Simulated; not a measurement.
```yaml
crystal:
  lattice:
    - [5.47009, 0.00000, 0.00000]
    - [0.00000, 5.47009, 0.00000]
    - [0.00000, 0.00000, 5.47009]
  atoms:
    - { symbol: Si, position: [0.25000, 0.25000, 0.25000] }
    - { symbol: Si, position: [0.75000, 0.75000, 0.25000] }
    - { symbol: Si, position: [0.75000, 0.25000, 0.75000] }
    - { symbol: Si, position: [0.25000, 0.75000, 0.75000] }
    - { symbol: Si, position: [0.00000, 0.00000, 0.00000] }
    - { symbol: Si, position: [0.50000, 0.50000, 0.00000] }
    - { symbol: Si, position: [0.50000, 0.00000, 0.50000] }
    - { symbol: Si, position: [0.00000, 0.50000, 0.50000] }
```

Space group Fd-3m; a cell that goes back to a database of computed crystals (as listed there, or changed since), not necessarily the ambient phase.

Method: DFT PBE, scalar-relativistic, plane waves, PAW.

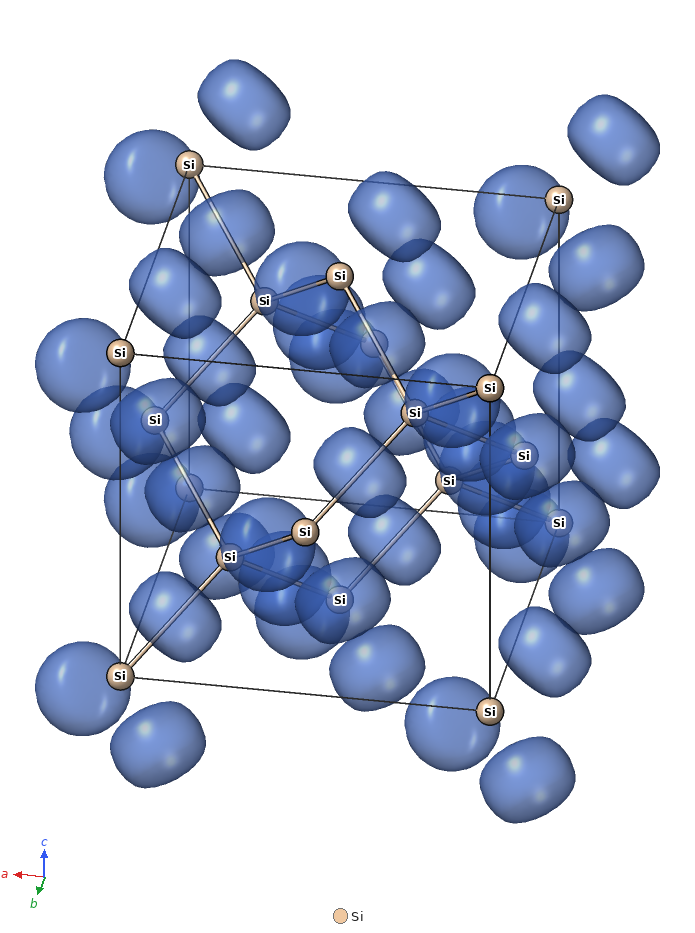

Si. Isosurface of the electron localisation function at 0.8 (blue), seen at an oblique angle. Only the valence region is drawn (cores and ρ < 0.01 e/Å³ removed). Sticks mark near contacts.

In a PAW calculation such maps are meaningful between the atoms, not at the nuclei.

Identify the bonds, lone pairs and shells in this picture.

Answer. The surface consists of 16 regions between bonded Si–Si atoms (shared pairs), counted in one cell of 8 atoms. Any copies at cell faces, edges or corners count once. Profiles from the grid: Si–Si (2.37 Å): the ELF peaks at about 0.95 between the atoms, as expected for localised, covalent bonding.

Does the calculation make it a metal, or give it a gap?

Answer. It is gapped, with a Kohn–Sham gap of 0.65 eV on the k-point mesh, an upper bound to the gap of this method.

The PBE cell relaxation behind this (2 atoms in its input) took 0.49 s of wall time on 8 threads of Intel Xeon 6975P-C (Granite Rapids), with a peak memory of 0.37 GiB. Command: `dft run input.yaml --threads 8 --pin off --max-ram 20480MiB --backend cpu --events-out ev --progress --plain --runs-dir out`. The host was shared, and the program was a development build.
